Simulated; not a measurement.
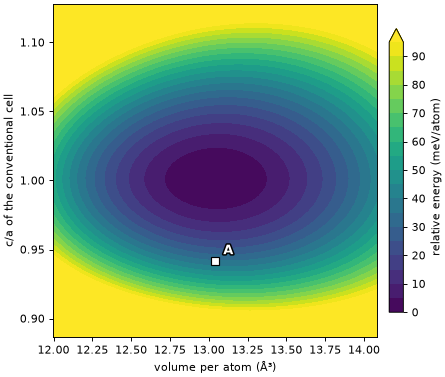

KTaO₃ (Pm-3m, No. 221; 5 atoms in the cell). 
- The energy is mapped over volume and the cell's shape.
- The first coordinate is: volume per atom; the second: c/a of the conventional cell.
- Nothing is relaxed (symmetry fixes all fractional coordinates).
- The scan uses a 5 × 5 grid.
- Points are written as (first, second).
- All energies are given in meV/atom relative to the lowest grid point.
- All numbers below come from an electronic-structure code, DFT PBE, scalar-relativistic, plane waves, PAW. Settings: cutoff 520 eV, k-mesh 8×8×8, gaussian smearing 0.05 eV, no spin polarisation.

In the figure: filled contours, one colour for all values above the top of the scale, the point A. Between grid points the surface is interpolated.

Is A at rest? If not, where is it pushed?

A, at (13.04 Å³, 0.942), is not a stationary point. The computed force is 8 meV/atom for each Å³ towards larger values of volume per atom and 1300 meV/atom for each unit towards larger values of c/a of the conventional cell.

The run behind this (5 atoms in its input) took 3 min of wall time on one thread of Arm Neoverse V2. The command was `dft run input.yaml --threads 1 --pin off --max-ram 2048MiB --backend cpu --events-out ev --progress --plain --runs-dir out`. The host was shared with other jobs. The program was a development build.
